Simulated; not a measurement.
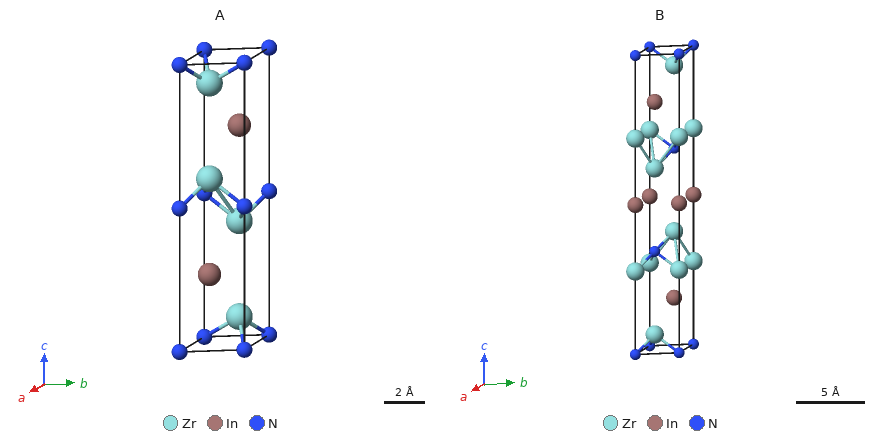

Two structures of Zr$_{2}$InN, each relaxed to rest (conventional cells in solid outline, small ones repeated, not to one scale). Method: DFT PBE, scalar-relativistic, plane waves, PAW, without spin polarisation.

Question: Which structures are these?

Answer: A: 8 atoms a cell on a primitive hexagonal lattice, P6_3/mmc. B: 12 atoms a cell on a rhombohedral (trigonal R) lattice, R-3m.

Question: Which has the lower energy, and by how much?

Answer: A is lower, by 32 meV/atom at this level of theory (energies at zero smearing). Volumes: A 17.6, B 17.6 Å³/atom.

One or both may be structure types tried for this composition rather than known phases.

Timing: of two timed runs behind this (PBE cell relaxation; inputs of 4 to 8 atoms), the shorter took 88 s of wall time and the longer 4 min, on one thread of Arm Neoverse V2. The hosts were shared with other jobs. The program was a development build.
